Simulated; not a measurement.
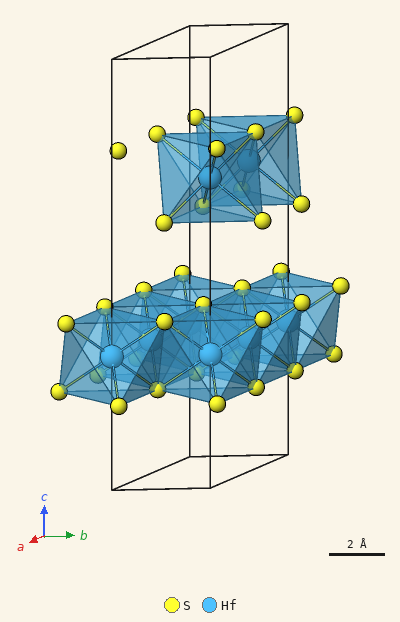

Fig. 1: The input geometry (polyhedral view of the 2 × 1 repeat of the cell, with the vacuum cut short, seen slightly off an axis; polyhedra are completed across the faces of the cell). An atom can appear more than once, as a periodic image.

# Run report: HfS₂, geometry relaxation (part 1 of 3)

The run: geometry relaxation of HfS₂ (slab, 6 atoms in the cell). Method and program: DFT PBE+D3(BJ), scalar-relativistic, plane waves, PAW, PAW set soft_1, no spin polarisation.

The structure derives from a Materials Project entry. The input holds or restrains some coordinates. Forces given for the steps count only the free coordinates.

## The input
```yaml
crystal:
  lattice:
    - [3.6183522346, 0.0, 0.0]
    - [-1.8091761173, 3.133584955, 0.0]
    - [0.0, 0.0, 23.3215597949]
  atoms:
    - { symbol: S, position: [0.6666666667, 0.3333333333, 0.1929545039] }
    - { symbol: Hf, position: [0.0, 0.0, 0.2553565245] }
    - { symbol: S, position: [0.3333333333, 0.6666666667, 0.3175828627] }
    - { symbol: S, position: [0.5, 1.3333333333, 0.4534585077] }
    - { symbol: Hf, position: [1.1666666667, 1.6666666667, 0.5156842662] }
    - { symbol: S, position: [0.8333333333, 1.0, 0.5780842758] }
basis:
  ecutwfc: 420
kpoints:
  mp_grid: { grid: [9, 9, 1] }
hamiltonian:
  xc: pbe
  pseudopotentials: { kind: paw, paw: { folder: soft_1 } }
  dispersion: d3bj
scf:
  occupations: { method: gaussian, width: 0.05 }
output:
  forces: true
  eigenvalues: true
relax:
  adjacent_minimum: "off"
  f_tol: 0.003
  max_steps: 20
  constraints: [{ site: 0 }, { sites: [1, 2, 3, 4, 5], fix: xy }]
efield:
  axis: 3
  dipole_correction: true
  ramp_width: 0.04
```

Command:
```bash
dft run input.yaml --threads 1 --pin off --max-ram 3072MiB --backend cpu --events-out ev --progress --plain --runs-dir out
```

## Log
```
Engine: dft, x86_64-unknown-linux-gnu
Pseudopotentials: kind: paw
Pseudopotential: S, paw, valence charge 6, recommended cutoff 420 eV (normal), [file]
Pseudopotential: Hf, paw, valence charge 26, recommended cutoff 420 eV (normal), [file]
Functional definition: PBE
  parameter kappa = 0.804
  parameter beta = 0.06672455060314922
  exchange = pbe_x(kappa = kappa, mu = beta*pi^2/3)
  correlation = pbe_c(beta = beta)
Crystal: 6 atoms, lattice volume = 264.430 Å³
Basis set: ecut = 420 eV, 5093 PW (Γ), exchange–correlation on 50×50×320 points (8 copies of the dense FFT grid, shifted against one another)
Bands: 46, of which v1, the nominal top of the filled ones, is band 38 counted from 1 (37 counted from 0)
Symmetry: 1 space group operations
Space group: P1 (ITA 1), of the structure as read, at distance tolerance 6.4e-5 Å
k-points: 41 of 81 (time reversal used)
Non-local potential: S, projectors of the file, l = 0: 2, l = 1: 2, l = 2: 1
Non-local potential: Hf, projectors of the file, l = 0: 3, l = 1: 2, l = 2: 2, l = 3: 3
PAW form: soft (Blöchl's): semilocal exchange-correlation on the pseudo side does not see the compensation charge
PAW one-centre angular grid: S, 110 points (default); XC on 64 Gauss nodes
PAW one-centre angular grid: Hf, 590 points (default); XC on 64 Gauss nodes
Initial density: superposition of atomic densities (neutral atoms: chi_scale 0, normalization atom)
Initial wavefunctions: pseudopotential atomic-orbital guess
Functional: x = pbe(κ = 0.804, μ = 0.2195149727645171), c = pbe(β = 0.06672455060314922)
SCF iter   1: F=—  HF=-35065.454815 eV  |F-HF|=—  |Δ(HF+E_count)|=         —  Δρ=3.79e-2  dr2=6.08e0  ethr=3.10e-3  p=0.000 e·Å  D=3.33e-6 V/Å  ΔV_dip=-0.00 eV  dr2_dipole=3.87e-6  V_vac-E_F(+/−)=6.75/6.75 eV  ⟨swp⟩=9.4  Hψ=9096  notcnv=0  defer=11
efield: sawtooth ramp at fractional position 0.8655 (placed from the atoms, in the widest stretch of the axis that holds none; the zero of the levels goes with the place), width 0.0400; the density the first Hamiltonian is built on has a dipole p = 0.000 e·Å; the dipole correction subtracts the counter field D = 3.33e-6 V/Å, which shifts the + side's vacuum level by -0.00 eV against the − side's; the planar-averaged density in the ramp window peaks in size at 5.8e-6 e/Å³
preconditioner: auto → Resta (q_TF=auto, 2.216 Å⁻¹)  ε∞=3.3  [insulator: Δε(μ)=2.108 eV  Ē_g=11.545 eV  σ=0.050 eV  W_gap=1.00  n_scr=58 (ndim 8)  ℏωp=17.7 eV  f_vac=0.483  D(μ)=0.00/eV (n_scr^D=0)  ε∞_Penn≈3.3  vacuum switching on, ρ_ref=9.7e-3 e/Å³]
SCF iter   2: F=—  HF=-35063.808089 eV  |F-HF|=—  |Δ(HF+E_count)|=    1.65e0  Δρ=1.52e-2  dr2=6.61e-1  ethr=3.10e-3  p=0.000 e·Å  D=3.00e-4 V/Å  ΔV_dip=-0.01 eV  dr2_dipole=2.58e-6  V_vac-E_F(+/−)=6.42/6.43 eV  ⟨swp⟩=3.7  Hψ=4112  notcnv=0  defer=100
SCF iter   3: F=—  HF=-35063.696879 eV  |F-HF|=—  |Δ(HF+E_count)|=   1.11e-1  Δρ=6.78e-3  dr2=1.04e-1  ethr=8.69e-4  p=0.001 e·Å  D=6.73e-4 V/Å  ΔV_dip=-0.02 eV  dr2_dipole=1.32e-7  V_vac-E_F(+/−)=5.98/5.99 eV  ⟨swp⟩=2.1  Hψ=3183  notcnv=0  defer=100
SCF iter   4: F=—  HF=-35063.687076 eV  |F-HF|=—  |Δ(HF+E_count)|=   9.80e-3  Δρ=3.31e-3  dr2=1.87e-2  ethr=1.37e-4  p=0.001 e·Å  D=7.92e-4 V/Å  ΔV_dip=-0.02 eV  dr2_dipole=3.34e-7  V_vac-E_F(+/−)=5.88/5.89 eV  ⟨swp⟩=3.0  Hψ=3674  notcnv=0  defer=100
SCF iter   5: F=—  HF=-35063.689498 eV  |F-HF|=—  |Δ(HF+E_count)|=   2.42e-3  Δρ=6.89e-4  dr2=1.31e-3  ethr=2.47e-5  p=0.001 e·Å  D=9.73e-4 V/Å  ΔV_dip=-0.02 eV  dr2_dipole=4.98e-8  V_vac-E_F(+/−)=5.78/5.80 eV  ⟨swp⟩=2.0  Hψ=2865  notcnv=0  defer=100
SCF iter   6: F=—  HF=-35063.689664 eV  |F-HF|=—  |Δ(HF+E_count)|=   1.67e-4  Δρ=2.03e-4  dr2=1.74e-4  ethr=1.72e-6  p=0.001 e·Å  D=9.44e-4 V/Å  ΔV_dip=-0.02 eV  dr2_dipole=7.03e-8  V_vac-E_F(+/−)=5.75/5.77 eV  ⟨swp⟩=2.2  Hψ=3202  notcnv=0  defer=100
SCF iter   7: F=—  HF=-35063.689782 eV  |F-HF|=—  |Δ(HF+E_count)|=   1.18e-4  Δρ=1.08e-4  dr2=1.19e-4  ethr=2.29e-7  p=0.001 e·Å  D=1.01e-3 V/Å  ΔV_dip=-0.02 eV  dr2_dipole=7.61e-8  V_vac-E_F(+/−)=5.74/5.76 eV  ⟨swp⟩=2.2  Hψ=3062  notcnv=0  defer=100
SCF iter   8: F=—  HF=-35063.689793 eV  |F-HF|=—  |Δ(HF+E_count)|=   1.05e-5  Δρ=3.97e-5  dr2=1.58e-5  ethr=1.57e-7  p=0.001 e·Å  D=9.67e-4 V/Å  ΔV_dip=-0.02 eV  dr2_dipole=9.84e-9  V_vac-E_F(+/−)=5.74/5.76 eV  ⟨swp⟩=2.0  Hψ=2228  notcnv=0  defer=100
SCF iter   9: F=—  HF=-35063.689796 eV  |F-HF|=—  |Δ(HF+E_count)|=   2.89e-6  Δρ=8.58e-6  dr2=4.78e-7  ethr=2.07e-8  p=0.001 e·Å  D=9.80e-4 V/Å  ΔV_dip=-0.02 eV  dr2_dipole=1.72e-10  V_vac-E_F(+/−)=5.73/5.76 eV  ⟨swp⟩=2.3  Hψ=2996  notcnv=0  defer=100
SCF iter  10: F=-35063.689796 eV  HF=-35063.689796 eV  |F-HF|=1.28e-8  |Δ(HF+E_count)|=   2.49e-7  Δρ=2.27e-6  dr2=1.98e-8  ethr=2.96e-10  p=0.001 e·Å  D=9.82e-4 V/Å  ΔV_dip=-0.02 eV  dr2_dipole=1.54e-12  V_vac-E_F(+/−)=5.73/5.76 eV  ⟨swp⟩=16.1  Hψ=10405  notcnv=0
SCF 1 converged in 10 iterations: F = -35063.689796 eV  dr2 = 1.98e-8
  greatest PAW one-centre occupation: 0.999 electrons in one spin orbital (limit 2), on the Hf atom at site 4 (counted from 0), in its partial waves of l = 0
relax step   1: F+E_penalty+E_count = -35063.68979575 eV  Δ(F+E_penalty+E_count) = +0.000e0 eV  max|allowed force component| = 4.534e-2 eV/Å  Δτ_max = 0.0000 Å  (10 SCF iters, dr2 threshold 2.25e-7 eV, accepted)
Initial density: handed on by an earlier stage of this run
Initial wavefunctions: those handed on with the density
iter 1 solved again at ethr=1.70e-4 eV; its pass at ethr=3.10e-3 eV (dr2=1.29e-1 eV) is discarded
SCF iter   1: F=—  HF=-35063.705271 eV  |F-HF|=—  |Δ(HF+E_count)|=         —  Δρ=7.22e-3  dr2=1.30e-1  ethr=1.70e-4  p=0.001 e·Å  D=9.78e-4 V/Å  ΔV_dip=-0.02 eV  dr2_dipole=5.93e-3  V_vac-E_F(+/−)=5.73/5.75 eV  ⟨swp⟩=2.0  Hψ=7832  notcnv=0  defer=99
efield: sawtooth ramp at fractional position 0.8655 (handed on by an earlier solve), width 0.0400; the density the first Hamiltonian is built on has a dipole p = 0.001 e·Å; the dipole correction subtracts the counter field D = 9.78e-4 V/Å, which shifts the + side's vacuum level by -0.02 eV against the − side's; the planar-averaged density in the ramp window peaks in size at 2.0e-6 e/Å³
preconditioner: auto → Resta (q_TF=auto, 2.216 Å⁻¹)  ε∞=3.3  [insulator: Δε(μ)=1.113 eV  Ē_g=11.712 eV  σ=0.050 eV  W_gap=1.00  n_scr=58 (ndim 8)  ℏωp=17.7 eV  f_vac=0.501  D(μ)=0.00/eV (n_scr^D=0)  ε∞_Penn≈3.3  vacuum switching on, ρ_ref=9.9e-3 e/Å³]
SCF iter   2: F=—  HF=-35063.693878 eV  |F-HF|=—  |Δ(HF+E_count)|=   1.14e-2  Δρ=3.52e-3  dr2=3.83e-2  ethr=1.70e-4  p=0.021 e·Å  D=1.46e-2 V/Å  ΔV_dip=-0.34 eV  dr2_dipole=4.94e-3  V_vac-E_F(+/−)=5.49/5.83 eV  ⟨swp⟩=3.0  Hψ=2558  notcnv=0  defer=99
SCF iter   3: F=—  HF=-35063.692119 eV  |F-HF|=—  |Δ(HF+E_count)|=   1.76e-3  Δρ=2.23e-3  dr2=1.58e-2  ethr=5.04e-5  p=-0.001 e·Å  D=-4.25e-4 V/Å  ΔV_dip=0.01 eV  dr2_dipole=1.67e-3  V_vac-E_F(+/−)=5.76/5.75 eV  ⟨swp⟩=2.4  Hψ=3169  notcnv=0  defer=100
SCF iter   4: F=—  HF=-35063.691515 eV  |F-HF|=—  |Δ(HF+E_count)|=   6.04e-4  Δρ=3.33e-4  dr2=2.21e-4  ethr=2.08e-5  p=0.004 e·Å  D=2.49e-3 V/Å  ΔV_dip=-0.06 eV  dr2_dipole=1.99e-5  V_vac-E_F(+/−)=5.72/5.78 eV  ⟨swp⟩=2.0  Hψ=2766  notcnv=0  defer=100
SCF iter   5: F=—  HF=-35063.691616 eV  |F-HF|=—  |Δ(HF+E_count)|=   1.01e-4  Δρ=1.48e-4  dr2=2.07e-4  ethr=2.91e-7  p=0.002 e·Å  D=1.07e-3 V/Å  ΔV_dip=-0.03 eV  dr2_dipole=4.11e-5  V_vac-E_F(+/−)=5.73/5.76 eV  ⟨swp⟩=3.0  Hψ=3504  notcnv=0  defer=100
SCF iter   6: F=—  HF=-35063.691596 eV  |F-HF|=—  |Δ(HF+E_count)|=   2.01e-5  Δρ=6.30e-5  dr2=8.80e-6  ethr=2.72e-7  p=0.003 e·Å  D=1.87e-3 V/Å  ΔV_dip=-0.04 eV  dr2_dipole=9.32e-7  V_vac-E_F(+/−)=5.73/5.77 eV  ⟨swp⟩=2.0  Hψ=2166  notcnv=0  defer=100
SCF iter   7: F=—  HF=-35063.691653 eV  |F-HF|=—  |Δ(HF+E_count)|=   5.79e-5  Δρ=1.71e-5  dr2=1.39e-6  ethr=1.16e-8  p=0.003 e·Å  D=1.71e-3 V/Å  ΔV_dip=-0.04 eV  dr2_dipole=3.52e-8  V_vac-E_F(+/−)=5.73/5.77 eV  ⟨swp⟩=2.1  Hψ=2803  notcnv=0  defer=100
iter 8 did not close the SCF: its close was put off until two iterations running show no level that it waits for move by more than its bar (scf_convergence_deferred on its scf_iter line)
SCF iter   8: F=-35063.691654 eV  HF=-35063.691654 eV  |F-HF|=1.59e-8  |Δ(HF+E_count)|=   1.41e-7  Δρ=6.67e-6  dr2=8.89e-8  ethr=1.69e-10  p=0.003 e·Å  D=1.72e-3 V/Å  ΔV_dip=-0.04 eV  dr2_dipole=7.34e-10  V_vac-E_F(+/−)=5.73/5.77 eV  ⟨swp⟩=13.3  Hψ=11298  notcnv=0
iter 9 did not close the SCF: its close was put off until two iterations running show no level that it waits for move by more than its bar (scf_convergence_deferred on its scf_iter line)
SCF iter   9: F=-35063.691654 eV  HF=-35063.691654 eV  |F-HF|=2.26e-9  |Δ(HF+E_count)|=   2.39e-8  Δρ=2.95e-6  dr2=1.92e-8  ethr=1.17e-10  p=0.003 e·Å  D=1.72e-3 V/Å  ΔV_dip=-0.04 eV  dr2_dipole=2.93e-10  V_vac-E_F(+/−)=5.73/5.77 eV  ⟨swp⟩=3.2  Hψ=8080  notcnv=0
SCF iter  10: F=-35063.691654 eV  HF=-35063.691654 eV  |F-HF|=1.03e-9  |Δ(HF+E_count)|=   1.02e-8  Δρ=9.99e-7  dr2=3.43e-9  ethr=2.52e-11  p=0.003 e·Å  D=1.72e-3 V/Å  ΔV_dip=-0.04 eV  dr2_dipole=5.71e-11  V_vac-E_F(+/−)=5.73/5.77 eV  ⟨swp⟩=2.9  Hψ=7140  notcnv=0
SCF 2 converged in 10 iterations: F = -35063.691654 eV  dr2 = 3.43e-9
relax step   2: F+E_penalty+E_count = -35063.69165362 eV  Δ(F+E_penalty+E_count) = -1.858e-3 eV  max|allowed force component| = 1.160e-1 eV/Å  Δτ_max = 0.1718 Å  (10 SCF iters, dr2 threshold 1.28e-7 eV, accepted)
SCF iter   1: F=—  HF=-35063.694958 eV  |F-HF|=—  |Δ(HF+E_count)|=         —  Δρ=2.32e-3  dr2=1.36e-2  ethr=1.75e-4  p=0.003 e·Å  D=1.72e-3 V/Å  ΔV_dip=-0.04 eV  dr2_dipole=6.35e-4  V_vac-E_F(+/−)=5.73/5.77 eV  ⟨swp⟩=3.4  Hψ=4188  notcnv=0  defer=100
efield: sawtooth ramp at fractional position 0.8655 (handed on by an earlier solve), width 0.0400; the density the first Hamiltonian is built on has a dipole p = 0.003 e·Å; the dipole correction subtracts the counter field D = 1.72e-3 V/Å, which shifts the + side's vacuum level by -0.04 eV against the − side's; the planar-averaged density in the ramp window peaks in size at 5.6e-6 e/Å³
preconditioner: auto → Resta (q_TF=auto, 2.216 Å⁻¹)  ε∞=3.3  [insulator: Δε(μ)=1.128 eV  Ē_g=11.718 eV  σ=0.050 eV  W_gap=1.00  n_scr=58 (ndim 8)  ℏωp=17.7 eV  f_vac=0.499  D(μ)=0.00/eV (n_scr^D=0)  ε∞_Penn≈3.3  vacuum switching on, ρ_ref=1.0e-2 e/Å³]
SCF iter   2: F=—  HF=-35063.693507 eV  |F-HF|=—  |Δ(HF+E_count)|=   1.45e-3  Δρ=1.13e-3  dr2=3.97e-3  ethr=1.79e-5  p=-0.004 e·Å  D=-2.84e-3 V/Å  ΔV_dip=0.07 eV  dr2_dipole=4.69e-4  V_vac-E_F(+/−)=5.81/5.74 eV  ⟨swp⟩=2.0  Hψ=2769  notcnv=0  defer=100
SCF iter   3: F=—  HF=-35063.693282 eV  |F-HF|=—  |Δ(HF+E_count)|=   2.24e-4  Δρ=7.20e-4  dr2=1.63e-3  ethr=5.22e-6  p=0.003 e·Å  D=1.79e-3 V/Å  ΔV_dip=-0.04 eV  dr2_dipole=1.51e-4  V_vac-E_F(+/−)=5.73/5.77 eV  ⟨swp⟩=2.0  Hψ=3179  notcnv=0  defer=100
SCF iter   4: F=—  HF=-35063.693213 eV  |F-HF|=—  |Δ(HF+E_count)|=   6.91e-5  Δρ=1.07e-4  dr2=2.51e-5  ethr=2.14e-6  p=0.001 e·Å  D=9.68e-4 V/Å  ΔV_dip=-0.02 eV  dr2_dipole=3.61e-6  V_vac-E_F(+/−)=5.74/5.76 eV  ⟨swp⟩=2.0  Hψ=2341  notcnv=0  defer=100
SCF iter   5: F=—  HF=-35063.693299 eV  |F-HF|=—  |Δ(HF+E_count)|=   8.58e-5  Δρ=4.75e-5  dr2=1.59e-5  ethr=3.30e-8  p=0.002 e·Å  D=1.45e-3 V/Å  ΔV_dip=-0.03 eV  dr2_dipole=3.70e-6  V_vac-E_F(+/−)=5.73/5.76 eV  ⟨swp⟩=2.9  Hψ=3454  notcnv=0  defer=100
SCF iter   6: F=—  HF=-35063.693298 eV  |F-HF|=—  |Δ(HF+E_count)|=   1.37e-6  Δρ=2.06e-5  dr2=1.18e-6  ethr=2.09e-8  p=0.002 e·Å  D=1.21e-3 V/Å  ΔV_dip=-0.03 eV  dr2_dipole=8.28e-8  V_vac-E_F(+/−)=5.73/5.76 eV  ⟨swp⟩=2.0  Hψ=2242  notcnv=0  defer=100
SCF iter   7: F=-35063.693298 eV  HF=-35063.693298 eV  |F-HF|=1.98e-8  |Δ(HF+E_count)|=   2.03e-7  Δρ=6.60e-6  dr2=1.35e-7  ethr=1.11e-9  p=0.002 e·Å  D=1.27e-3 V/Å  ΔV_dip=-0.03 eV  dr2_dipole=4.47e-9  V_vac-E_F(+/−)=5.73/5.76 eV  ⟨swp⟩=14.6  Hψ=9761  notcnv=0
SCF 3 converged in 7 iterations: F = -35063.693298 eV  dr2 = 1.35e-7
relax step   3: F+E_penalty+E_count = -35063.69329789 eV  Δ(F+E_penalty+E_count) = -1.644e-3 eV  max|allowed force component| = 5.966e-3 eV/Å  Δτ_max = 0.0564 Å  (7 SCF iters, dr2 threshold 8.41e-7 eV, accepted)
```

Cost: a run of the PBE+D3(BJ) relaxation behind this (6 atoms in its input) took 4.1 min (wall time) on one thread of Intel Xeon Platinum 8259CL (Skylake/Cascade Lake), with a peak memory of 0.74 GiB. The host was shared, and the program was a development build.
